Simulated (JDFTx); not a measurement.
## Electronic-structure run, with input and output: MgS

MgS (2 atoms in the cell), computed with Kohn-Sham DFT of a periodic cell, HLE16, SG15-PBE-1.2, no spin polarisation (JDFTx 1.7.0 (patched build)).

The structure derives from an entry of the Crystallography Open Database.

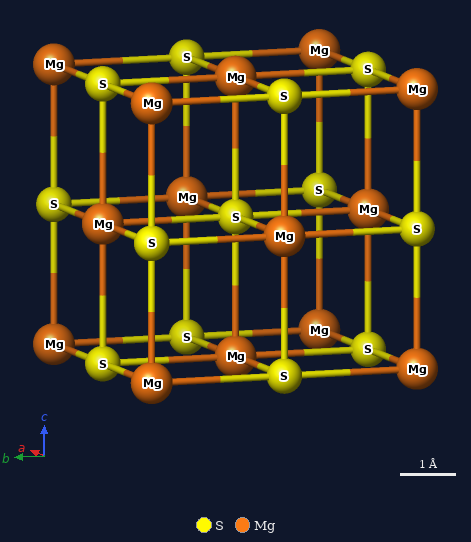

*The structure (ball-and-stick view of the cell 4 times as large as that of the calculation, set on its symmetry axes, seen at an oblique angle). An atom can appear more than once, as a periodic image.*

Near neighbours in the periodic cell (some may lie outside the picture): S has 6 Mg at 2.60 Å; Mg has 6 S at 2.60 Å.

### Key numbers

```json
{"quantity": "outcome", "value": "converged"}
{"quantity": "space group (tolerance 0.01 Å)", "value": "Fm-3m (225)"}
{"quantity": "electrons treated", "value": "16"}
{"quantity": "gap on the band path", "value": "3.87 eV"}
{"quantity": "hardware", "value": "1 thread of Intel Xeon (Sapphire Rapids), 32 GiB of memory available, shared host"}
{"quantity": "wall time", "value": "16 s"}
{"quantity": "peak memory", "value": "0.11 GiB"}
```

Points of doubt noted for this run: coarse mesh. The k-point mesh may be coarse for a cell of this size, so the results may not be converged.

### The input
```
lattice \
    0.0000000000     4.9164059721     4.9164059721 \
    4.9164059721     0.0000000000     4.9164059721 \
    4.9164059721     4.9164059721     0.0000000000
coords-type Cartesian
ion S      4.9164059721     4.9164059721     4.9164059721 1
ion Mg     0.0000000000     0.0000000000     0.0000000000 1

ion-species pseudo/S.upf
ion-species pseudo/Mg.upf
elec-cutoff 40 320
elec-ex-corr gga-hle16
elec-smearing Fermi 0.0018374661
elec-n-bands 14
electronic-minimize nIterations 30 energyDiffThreshold 1e-06
davidson-band-ratio 1.3
forces-output-coords Cartesian
include path.kpoints
symmetries none
fix-electron-density run.$VAR

dump-name bands.$VAR
dump End Ecomponents EigStats BandEigs Kpoints Forces
```

### File path.kpoints
```
kpoint +0.0000000000 +0.0000000000 +0.0000000000 0.020000000000
kpoint +0.0714285714 +0.0000000000 +0.0714285714 0.020000000000
kpoint +0.1428571429 +0.0000000000 +0.1428571429 0.020000000000
kpoint +0.2142857143 +0.0000000000 +0.2142857143 0.020000000000
kpoint +0.2857142857 +0.0000000000 +0.2857142857 0.020000000000
kpoint +0.3571428571 +0.0000000000 +0.3571428571 0.020000000000
kpoint +0.4285714286 +0.0000000000 +0.4285714286 0.020000000000
kpoint +0.5000000000 +0.0000000000 +0.5000000000 0.020000000000
kpoint +0.5000000000 +0.0833333333 +0.5833333333 0.020000000000
kpoint +0.5000000000 +0.1666666667 +0.6666666667 0.020000000000
kpoint +0.5000000000 +0.2500000000 +0.7500000000 0.020000000000
kpoint +0.4375000000 +0.3125000000 +0.7500000000 0.020000000000
kpoint +0.3750000000 +0.3750000000 +0.7500000000 0.020000000000
kpoint +0.3281250000 +0.3281250000 +0.6562500000 0.020000000000
kpoint +0.2812500000 +0.2812500000 +0.5625000000 0.020000000000
kpoint +0.2343750000 +0.2343750000 +0.4687500000 0.020000000000
kpoint +0.1875000000 +0.1875000000 +0.3750000000 0.020000000000
kpoint +0.1406250000 +0.1406250000 +0.2812500000 0.020000000000
kpoint +0.0937500000 +0.0937500000 +0.1875000000 0.020000000000
kpoint +0.0468750000 +0.0468750000 +0.0937500000 0.020000000000
kpoint +0.0000000000 +0.0000000000 +0.0000000000 0.020000000000
kpoint +0.0833333333 +0.0833333333 +0.0833333333 0.020000000000
kpoint +0.1666666667 +0.1666666667 +0.1666666667 0.020000000000
kpoint +0.2500000000 +0.2500000000 +0.2500000000 0.020000000000
kpoint +0.3333333333 +0.3333333333 +0.3333333333 0.020000000000
kpoint +0.4166666667 +0.4166666667 +0.4166666667 0.020000000000
kpoint +0.5000000000 +0.5000000000 +0.5000000000 0.020000000000
kpoint +0.5250000000 +0.4500000000 +0.5250000000 0.020000000000
kpoint +0.5500000000 +0.4000000000 +0.5500000000 0.020000000000
kpoint +0.5750000000 +0.3500000000 +0.5750000000 0.020000000000
kpoint +0.6000000000 +0.3000000000 +0.6000000000 0.020000000000
kpoint +0.6250000000 +0.2500000000 +0.6250000000 0.020000000000
kpoint +0.5625000000 +0.2500000000 +0.6875000000 0.020000000000
kpoint +0.5000000000 +0.2500000000 +0.7500000000 0.020000000000
kpoint +0.5000000000 +0.2916666667 +0.7083333333 0.020000000000
kpoint +0.5000000000 +0.3333333333 +0.6666666667 0.020000000000
kpoint +0.5000000000 +0.3750000000 +0.6250000000 0.020000000000
kpoint +0.5000000000 +0.4166666667 +0.5833333333 0.020000000000
kpoint +0.5000000000 +0.4583333333 +0.5416666667 0.020000000000
kpoint +0.5000000000 +0.5000000000 +0.5000000000 0.020000000000
kpoint +0.4791666667 +0.4791666667 +0.5416666667 0.020000000000
kpoint +0.4583333333 +0.4583333333 +0.5833333333 0.020000000000
kpoint +0.4375000000 +0.4375000000 +0.6250000000 0.020000000000
kpoint +0.4166666667 +0.4166666667 +0.6666666667 0.020000000000
kpoint +0.3958333333 +0.3958333333 +0.7083333333 0.020000000000
kpoint +0.3750000000 +0.3750000000 +0.7500000000 0.020000000000
kpoint +0.6250000000 +0.2500000000 +0.6250000000 0.020000000000
kpoint +0.5833333333 +0.1666666667 +0.5833333333 0.020000000000
kpoint +0.5416666667 +0.0833333333 +0.5416666667 0.020000000000
kpoint +0.5000000000 +0.0000000000 +0.5000000000 0.020000000000
```

Launched with:
```bash
jdftx -c 1 -i bands.in -o bands.out
```

### What the program printed
```
*************** JDFTx 1.7.0 (patched build) ***************

Input parsed successfully to the following command list (including defaults):
[... the input with its defaults ...]

---------- Initializing the Grid ----------
R =
[            0      4.91641      4.91641  ]
[      4.91641            0      4.91641  ]
[      4.91641      4.91641            0  ]
unit cell volume = 237.669
G =
[  -0.639002   0.639002   0.639002  ]
[   0.639002  -0.639002   0.639002  ]
[   0.639002   0.639002  -0.639002  ]
Minimum fftbox size, Smin = [  56  56  56  ]
Chosen fftbox size, S = [  56  56  56  ]

---------- Initializing tighter grid for wavefunction operations ----------
R =
[            0      4.91641      4.91641  ]
[      4.91641            0      4.91641  ]
[      4.91641      4.91641            0  ]
unit cell volume = 237.669
G =
[  -0.639002   0.639002   0.639002  ]
[   0.639002  -0.639002   0.639002  ]
[   0.639002   0.639002  -0.639002  ]
Minimum fftbox size, Smin = [  40  40  40  ]
Chosen fftbox size, S = [  40  40  40  ]

---------- Exchange Correlation functional ----------
Initialized LibXC exchange-correlation functional 'high local exchange 2016'

---------- Setting up pseudopotentials ----------
Width of ionic core gaussian charges (only for fluid interactions / plotting) set to 0

Reading pseudopotential file 'pseudo/S.upf':
  'S' pseudopotential, 'PBE' functional
  Generated using ONCVPSP code by D. R. Hamann
  6 valence electrons, 0 orbitals, 4 projectors, 602 radial grid points, with lMax = 1
  Core radius for overlap checks: 1.63 bohrs.

Reading pseudopotential file 'pseudo/Mg.upf':
  'Mg' pseudopotential, 'PBE' functional
  Generated using ONCVPSP code by D. R. Hamann
  10 valence electrons, 0 orbitals, 4 projectors, 602 radial grid points, with lMax = 1
  Core radius for overlap checks: 2.17 bohrs.

Initialized 2 species with 2 total atoms.

Folded 50 k-points by 1x1x1 to 50 k-points.

---------- Setting up k-points, bands, fillings ----------
No reducable k-points.
Computing the number of bands and number of electrons
Calculating initial fillings.
nElectrons:  16.000000   nBands: 14   nStates: 50

----- Setting up reduced wavefunction bases (one per k-point) -----
average nbasis = 2867.540 , ideal nbasis = 2871.820

---------- Setting up ewald sum ----------
Optimum gaussian width for ewald sums = 2.232947 bohr.
Real space sum over 1331 unit cells with max indices [  5  5  5  ]
Reciprocal space sum over 2197 terms with max indices [  6  6  6  ]

---------- Allocating electronic variables ----------
Reading n from file 'run.n' ... done
Initializing wave functions:  (No orbitals for LCAO)  bandwidth-limited random numbers

----------- Band structure minimization -------------
Minimization will be done independently for each quantum number.

---- Minimization of quantum number:     0  [ +0.0000000 +0.0000000 +0.0000000 ]  0.040000000 ----
BandDavidson: Iter:   0  Eband: +0.211677798730876
BandDavidson: Iter:   1  Eband: -0.038017863495032  dEband: -2.496957e-01
BandDavidson: Iter:   2  Eband: -0.140635871346633  dEband: -1.026180e-01
BandDavidson: Iter:   3  Eband: -0.159806211524082  dEband: -1.917034e-02
[... 719 lines of inner loops ...]
BandDavidson: Iter:  10  Eband: -0.156692625190156  dEband: -1.162738e-06
BandDavidson: Iter:  11  Eband: -0.156692974263144  dEband: -3.490730e-07
BandDavidson: Converged (dEband<1.000000e-06)
	FillingsUpdate:  mu: +0.261168902  nElectrons: 16.000000

Dumping 'bands.eigStats' ...
	eMin: -2.759772 at state 23 ( [ +0.250000 +0.250000 +0.250000 ] spin 0 )
	HOMO: +0.168445 at state 0 ( [ +0.000000 +0.000000 +0.000000 ] spin 0 )
	mu  : +0.261169
	LUMO: +0.310627 at state 7 ( [ +0.500000 +0.000000 +0.500000 ] spin 0 )
	eMax: +0.751258 at state 9 ( [ +0.500000 +0.166667 -0.333333 ] spin 0 )
	HOMO-LUMO gap: +0.142182
	Optical gap  : +0.174629 at state 0 ( [ +0.000000 +0.000000 +0.000000 ] spin 0 )
Done!
```
